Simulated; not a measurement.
# Single-point calculation of GaP (part 1 of 2)

The run: single-point calculation of GaP (slab, 32 atoms in the cell). Method and program: DFT PBE+D3(BJ), scalar-relativistic, plane waves, PAW, no spin polarisation.

The structure derives from an entry of the Crystallography Open Database. It belongs to a series of runs on one base structure; here: the slab at its places in the relaxed adsorbed structure. Figures and captions count atoms from 1; the log counts them from 0 in places.

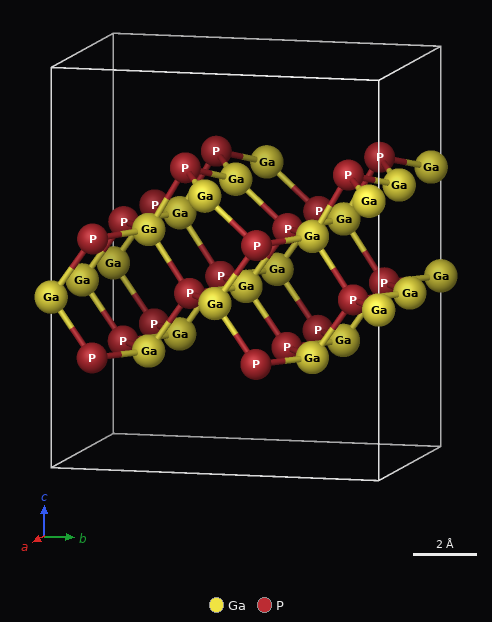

Fig. 1: The input geometry (ball-and-stick view of the cell of the calculation, with the vacuum cut short, seen slightly off an axis). An atom can appear more than once, as a periodic image.

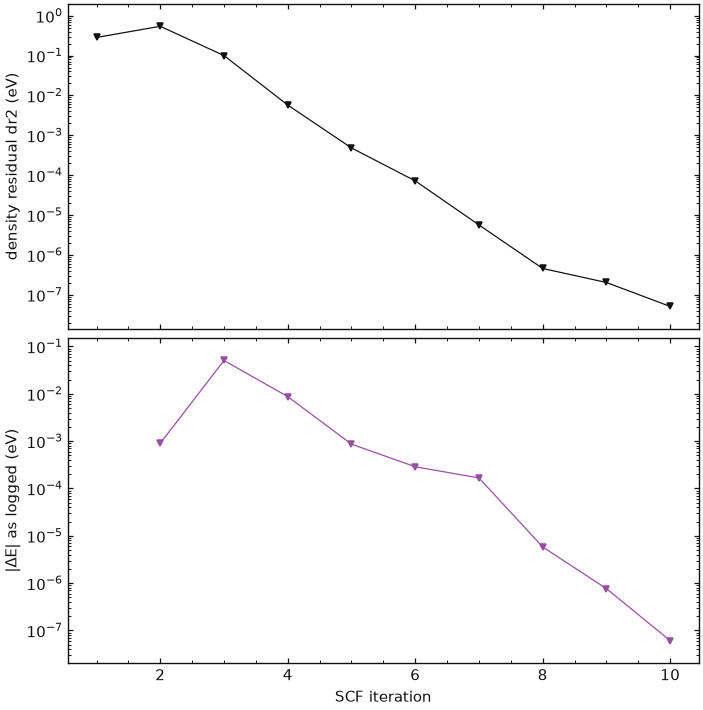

Fig. 2: Convergence of the self-consistent field: density residual dr2 and size of the energy change against the SCF iteration. The residual falls almost steadily, with no more than small rises.

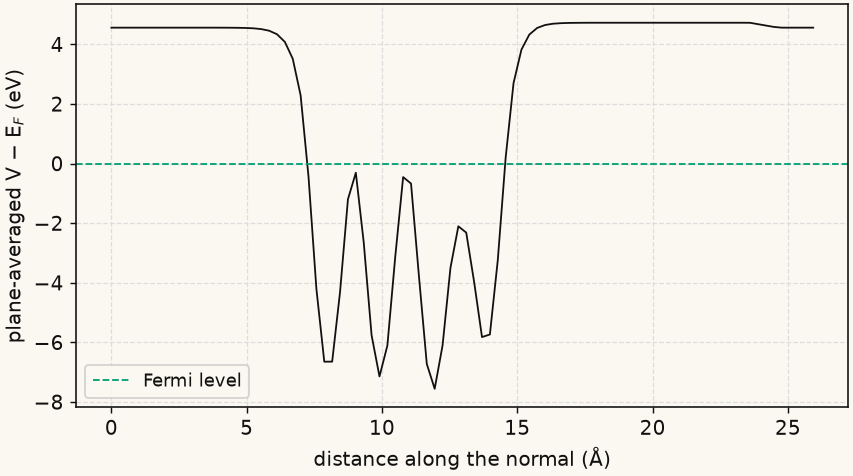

Fig. 3: Plane average of the electrostatic potential energy of an electron across the cell, from the Fermi level. The vacuum level lies 4.73 eV above the Fermi level on the upper side and 4.56 eV on the lower.

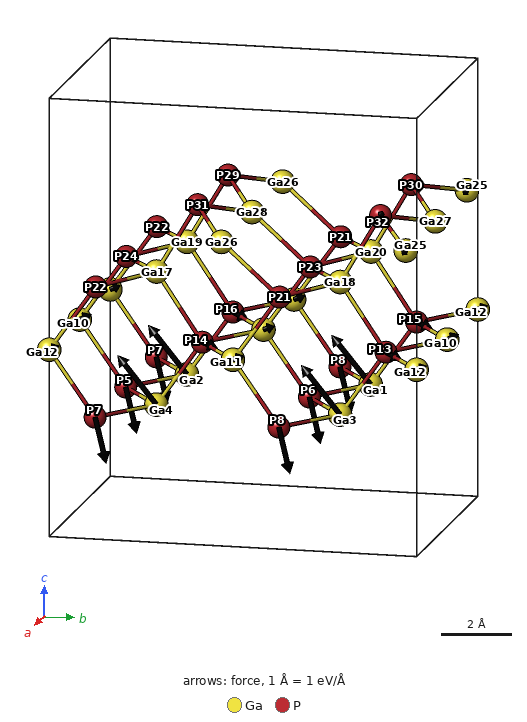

Fig. 4: Forces on the atoms as black arrows (ball-and-stick view of the cell of the calculation, with the vacuum cut short, seen slightly off an axis; atoms are numbered from 1 in the order of the input); the smallest are left out. The largest act on Ga1, Ga3 (1.83 eV/Å); Ga2, Ga4 (1.83 eV/Å); P6, P8 (1.43 eV/Å); P5 (1.41 eV/Å), among others. The geometry is not a stationary point of this energy.

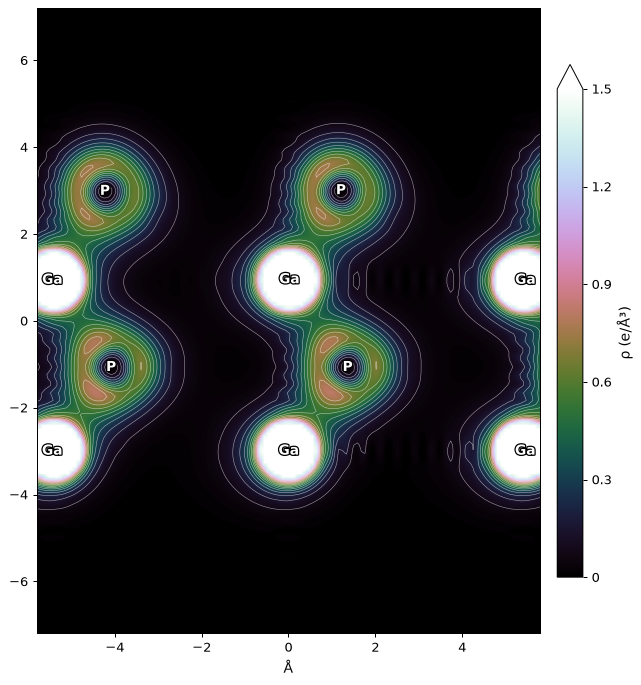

Fig. 5: Valence charge density (pseudo) on the (100) plane of the calculation cell, a cut from vacuum to vacuum. The section cuts through Ga and P sites. Ga–P (2.36 Å): ρ is about 0.54 e/Å³ halfway. Ga–P (2.43 Å): the density is about 0.48 e/Å³ at the midpoint. The density dies away to nearly zero in the vacuum. Core electrons are frozen (PAW), so the fields are smoothed inside the atomic spheres.

These pictures come from the run below.

### Input file
```yaml
crystal:
  lattice:
    - [7.7015734665, 0.0, 0.0]
    - [0.0, 10.8916696479, 0.0]
    - [0.0, 0.0, 26.2241800998]
  atoms:
    - { symbol: Ga, position: [0.25, 0.75, 0.3050619683] }
    - { symbol: Ga, position: [0.25, 0.25, 0.3050619683] }
    - { symbol: Ga, position: [0.75, 0.75, 0.3050619683] }
    - { symbol: Ga, position: [0.75, 0.25, 0.3050619683] }
    - { symbol: P, position: [0.5, 0.125, 0.3050619683] }
    - { symbol: P, position: [0.5, 0.625, 0.3050619683] }
    - { symbol: P, position: [0.0, 0.125, 0.3050619683] }
    - { symbol: P, position: [0.0, 0.625, 0.3050619683] }
    - { symbol: Ga, position: [0.5, 0.5, 0.3784825047] }
    - { symbol: Ga, position: [0.5, 0.0, 0.3784825047] }
    - { symbol: Ga, position: [0.0, 0.5, 0.3784825047] }
    - { symbol: Ga, position: [0.0, 0.0, 0.3784825047] }
    - { symbol: P, position: [0.75, 0.875, 0.3784825047] }
    - { symbol: P, position: [0.75, 0.375, 0.3784825047] }
    - { symbol: P, position: [0.25, 0.875, 0.3784825047] }
    - { symbol: P, position: [0.25, 0.375, 0.3784825047] }
    - { symbol: Ga, position: [0.7504927319, 0.2505789951, 0.4555991789] }
    - { symbol: Ga, position: [0.7510901163, 0.7504992354, 0.4551224192] }
    - { symbol: Ga, position: [0.2500577883, 0.2502584393, 0.4551103087] }
    - { symbol: Ga, position: [0.2510783314, 0.7512983433, 0.4555537048] }
    - { symbol: P, position: [0.0012071524, 0.6271978755, 0.4523633415] }
    - { symbol: P, position: [0.0003239478, 0.1265513114, 0.4524274772] }
    - { symbol: P, position: [0.5005240165, 0.6273541309, 0.4522655235] }
    - { symbol: P, position: [0.5003801844, 0.1267815873, 0.4528282307] }
    - { symbol: Ga, position: [0.001532609, -0.0292610391, 0.5128195741] }
    - { symbol: Ga, position: [-0.0004797721, 0.4685915785, 0.5110148453] }
    - { symbol: Ga, position: [0.5013529597, -0.0320042992, 0.5116762631] }
    - { symbol: Ga, position: [0.5004833724, 0.4688588526, 0.5108074722] }
    - { symbol: P, position: [0.250090808, 0.3619271779, 0.5331448907] }
    - { symbol: P, position: [0.2513235515, 0.8608585338, 0.5337467517] }
    - { symbol: P, position: [0.7494343165, 0.362187471, 0.5337130086] }
    - { symbol: P, position: [0.7513573921, 0.8603417358, 0.5328655757] }
basis:
  ecutwfc: 420
kpoints:
  mp_grid: { grid: [2, 2, 1] }
hamiltonian:
  xc: pbe
  dispersion: d3bj
scf:
  occupations: { method: gaussian, width: 0.05 }
output:
  forces: true
  eigenvalues: true
  write_density: true
  volumetric_format: npy
efield:
  axis: 3
  dipole_correction: true
  ramp_width: 0.04
```

Launch command:
```bash
dft run input.yaml --threads 4 --pin off --max-ram 10240MiB --backend cpu --events-out ev --progress --plain --runs-dir out
```

### Log
```
Engine: dft, x86_64-unknown-linux-gnu
Pseudopotentials: kind: paw
Pseudopotential: Ga, paw, valence charge 13, recommended cutoff 420 eV (normal), Ga.paw
Pseudopotential: P, paw, valence charge 5, recommended cutoff 420 eV (normal), P.paw
Functional definition: PBE
  parameter kappa = 0.804
  parameter beta = 0.06672455060314922
  exchange = pbe_x(kappa = kappa, mu = beta*pi^2/3)
  correlation = pbe_c(beta = beta)
Crystal: 32 atoms, lattice volume = 2199.763 Å³
Basis set: ecut = 420 eV, 42983 PW (Γ), exchange–correlation on 108×150×360 points (8 copies of the dense FFT grid, shifted against one another)
Bands: 176, of which v1, the nominal top of the filled ones, is band 144 counted from 1 (143 counted from 0)
Symmetry: 1 space group operations
Space group: P1 (ITA 1), of the structure as read, at distance tolerance 1.3e-4 Å
k-points: 4
Non-local potential: Ga, projectors of the file, l = 0: 2, l = 1: 2, l = 2: 3, l = 3: 1
Non-local potential: P, projectors of the file, l = 0: 2, l = 1: 2, l = 2: 2
PAW form: soft (Blöchl's): semilocal exchange-correlation on the pseudo side does not see the compensation charge
PAW one-centre angular grid: Ga, 590 points (default); XC on 64 Gauss nodes
PAW one-centre angular grid: P, 110 points (default); XC on 64 Gauss nodes
Initial density: superposition of atomic densities (neutral atoms: chi_scale 0, normalization atom), corrected by the library's trained network
Initial wavefunctions: pseudopotential atomic-orbital guess
Functional: x = pbe(κ = 0.804, μ = 0.2195149727645171), c = pbe(β = 0.06672455060314922)
SCF iter   1: F=—  HF=-72629.084342 eV  |F-HF|=—  |Δ(HF+E_count)|=         —  Δρ=1.70e-3  dr2=2.85e-1  ethr=1.77e-3  p=-0.019 e·Å  D=-1.55e-3 V/Å  ΔV_dip=0.04 eV  dr2_dipole=4.01e-2  V_vac-E_F(+/−)=4.64/4.60 eV  ⟨swp⟩=9.0  Hψ=3545  notcnv=0  defer=40
efield: sawtooth ramp at fractional position 0.8994 (placed from the atoms, in the widest stretch of the axis that holds none; the zero of the levels goes with the place), width 0.0400; the density the first Hamiltonian is built on has a dipole p = -0.019 e·Å; the dipole correction subtracts the counter field D = -1.55e-3 V/Å, which shifts the + side's vacuum level by +0.04 eV against the − side's; the planar-averaged density in the ramp window peaks in size at 5.6e-6 e/Å³
preconditioner: auto → Resta (q_TF=auto, 1.944 Å⁻¹)  ε∞=2.0  [insulator: Δε(μ)=0.928 eV  Ē_g=13.376 eV  σ=0.050 eV  W_gap=1.00  n_scr=270 (ndim 8)  ℏωp=13.4 eV  f_vac=0.647  D(μ)=0.00/eV (n_scr^D=0)  ε∞_Penn≈2.0  vacuum switching on, ρ_ref=1.3e-2 e/Å³]
SCF iter   2: F=—  HF=-72629.085244 eV  |F-HF|=—  |Δ(HF+E_count)|=   9.02e-4  Δρ=1.39e-3  dr2=5.43e-1  ethr=9.88e-5  p=-0.270 e·Å  D=-2.22e-2 V/Å  ΔV_dip=0.58 eV  dr2_dipole=1.95e-1  V_vac-E_F(+/−)=5.05/4.47 eV  ⟨swp⟩=3.0  Hψ=1249  notcnv=0  defer=111
SCF iter   3: F=—  HF=-72629.034622 eV  |F-HF|=—  |Δ(HF+E_count)|=   5.06e-2  Δρ=6.87e-4  dr2=1.00e-1  ethr=9.88e-5  p=-0.012 e·Å  D=-9.67e-4 V/Å  ΔV_dip=0.03 eV  dr2_dipole=3.23e-2  V_vac-E_F(+/−)=4.65/4.63 eV  ⟨swp⟩=2.5  Hψ=777  notcnv=0  defer=111
SCF iter   4: F=—  HF=-72629.025897 eV  |F-HF|=—  |Δ(HF+E_count)|=   8.73e-3  Δρ=3.23e-4  dr2=5.74e-3  ethr=3.48e-5  p=-0.074 e·Å  D=-6.11e-3 V/Å  ΔV_dip=0.16 eV  dr2_dipole=3.32e-4  V_vac-E_F(+/−)=4.72/4.56 eV  ⟨swp⟩=2.0  Hψ=821  notcnv=0  defer=110
SCF iter   5: F=—  HF=-72629.026761 eV  |F-HF|=—  |Δ(HF+E_count)|=   8.64e-4  Δρ=1.32e-4  dr2=4.83e-4  ethr=1.99e-6  p=-0.078 e·Å  D=-6.41e-3 V/Å  ΔV_dip=0.17 eV  dr2_dipole=4.11e-7  V_vac-E_F(+/−)=4.73/4.57 eV  ⟨swp⟩=2.8  Hψ=778  notcnv=0  defer=110
SCF iter   6: F=—  HF=-72629.027050 eV  |F-HF|=—  |Δ(HF+E_count)|=   2.88e-4  Δρ=4.50e-5  dr2=7.21e-5  ethr=1.68e-7  p=-0.077 e·Å  D=-6.32e-3 V/Å  ΔV_dip=0.17 eV  dr2_dipole=2.58e-9  V_vac-E_F(+/−)=4.73/4.56 eV  ⟨swp⟩=2.2  Hψ=1279  notcnv=0  defer=110
SCF iter   7: F=—  HF=-72629.026883 eV  |F-HF|=—  |Δ(HF+E_count)|=   1.67e-4  Δρ=1.62e-5  dr2=5.66e-6  ethr=2.50e-8  p=-0.076 e·Å  D=-6.29e-3 V/Å  ΔV_dip=0.16 eV  dr2_dipole=6.00e-8  V_vac-E_F(+/−)=4.73/4.56 eV  ⟨swp⟩=3.0  Hψ=1307  notcnv=0  defer=110
SCF iter   8: F=—  HF=-72629.026889 eV  |F-HF|=—  |Δ(HF+E_count)|=   5.82e-6  Δρ=4.60e-6  dr2=4.58e-7  ethr=1.96e-9  p=-0.077 e·Å  D=-6.29e-3 V/Å  ΔV_dip=0.17 eV  dr2_dipole=5.39e-9  V_vac-E_F(+/−)=4.73/4.56 eV  ⟨swp⟩=3.0  Hψ=1290  notcnv=0  defer=110
SCF iter   9: F=—  HF=-72629.026889 eV  |F-HF|=—  |Δ(HF+E_count)|=   7.66e-7  Δρ=1.79e-6  dr2=2.04e-7  ethr=3.47e-11  p=-0.077 e·Å  D=-6.29e-3 V/Å  ΔV_dip=0.17 eV  dr2_dipole=5.97e-10  V_vac-E_F(+/−)=4.73/4.56 eV  ⟨swp⟩=18.2  Hψ=4762  notcnv=0
SCF iter  10: F=-72629.026889 eV  HF=-72629.026889 eV  |F-HF|=3.50e-8  |Δ(HF+E_count)|=   6.10e-8  Δρ=7.22e-7  dr2=5.12e-8  ethr=3.47e-11  p=-0.076 e·Å  D=-6.29e-3 V/Å  ΔV_dip=0.16 eV  dr2_dipole=1.66e-10  V_vac-E_F(+/−)=4.73/4.56 eV  ⟨swp⟩=6.5  Hψ=2673  notcnv=0
SCF 1 converged in 10 iterations: F = -72629.026889 eV  dr2 = 5.12e-8
  greatest PAW one-centre occupation: 0.995 electrons in one spin orbital (limit 2), on the Ga atom at site 25 (counted from 0), in its partial waves of l = 2
SCF converged after 10 iterations
Free energy (F): -72629.026889 eV
Harris-Foulkes:  -72629.026889 eV  (|F-HF|=3.50e-8)
Internal energy: -72629.026889 eV  (E = F + TS)
E sigma→0 (E₀):  -72629.026889 eV
Fermi energy:    -1.086979 eV
Dipole field:    D = -0.006297 V/Å  (p = -0.076548 e·Å, saw-weighted, corrected)
Work function:   Φ+ = 4.7272 eV   Φ− = 4.5621 eV
Levels:          The Fermi level and band energies are counted from a zero that moves with the ramp; work functions are not
--- Per-component energies (eV) ---
  E_band       = -3364.543723
  E_kinetic    = 2953.881407
  E_local      = -237420.122682  (includes V_loc(G=0)·N_el)
  E_nonlocal   = 7335.157616
  E_hartree    = 116168.847464
  E_xc         = -2077.197468
  E_vxc        = -1882.352515  (∫ρ·V_xc dr)
  E_paw        = -40924.529832  (= ΣΔE_a)
  E_vpaw       = -6688.540381  (= ΣTr[D̂ρ^β])
  E_aug_tail   = -0.001701  (compensation charges beyond the density's cutoff)
  E_efield     = 0.000241  (sawtooth field / dipole correction)
  E_vefield    = -0.259816  (∫n·V_field dr)
  E_ewald      = 81342.099011
  E_disp       = -7.160945  (pairwise vdW)
  E_smearing   = -0.000000  (= −TS)
  E_closure    = -0.000000  (closes the sum)
  Σ components = -72629.026889   (vs F -72629.026889, Δ=0.00e0)
```

Cost: the PBE+D3(BJ) single point behind this (32 atoms in its input) took 29 s of wall time on 4 threads of Intel Xeon Platinum 8488C (Sapphire Rapids), with a peak memory of 7.2 GiB. The host was shared with other jobs. The program was a development build.
